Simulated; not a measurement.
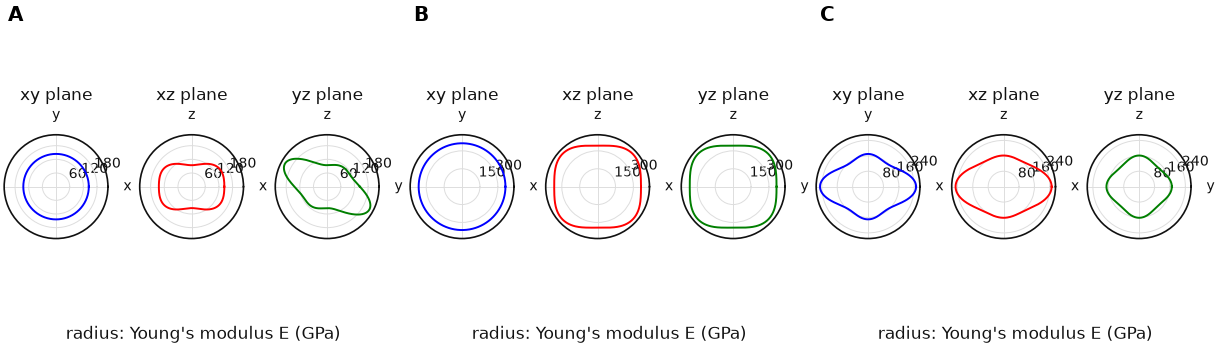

Each panel shows the Young's modulus as a function of direction in the xy, xz and yz planes for one of these solids: AlCu₃, Pmmn (No. 59), 11.5 Å³/atom, ions relaxed; InP₃, R-3m (No. 166), 19.1 Å³/atom, ions clamped; Ti₃AlC₂, P6_3/mmc (No. 194), 12.1 Å³/atom, ions clamped.

Method: elastic stress-strain coefficients at zero temperature from small strains of the given cell, Voigt order xx yy zz yz xz xy, Cartesian axes of the cell vectors; plane waves with PAW datasets, Γ-centred k mesh. Level: LDA, no spin polarisation.

### Match the panels to the solids.

A is InP₃ (E along x, y, z: 144, 144, 94.2 GPa); B is Ti₃AlC₂ (E along x, y, z: 364, 364, 344 GPa); C is AlCu₃ (E along x, y, z: 249, 170, 162 GPa).

For AlCu₃, limits of the calculation: metal sensitive to the k mesh.

For InP₃, limits of the calculation: metal sensitive to the k mesh.

For Ti₃AlC₂, limits of the calculation: metal sensitive to the k mesh.

Cost: 3 timed runs behind this (LDA elastic-constant; inputs of 8 to 12 atoms) took 30 s to 9.8 min of wall time each, on 4 threads of virtual AMD Turin (Zen 5). The hosts were shared, and the program was a development build.
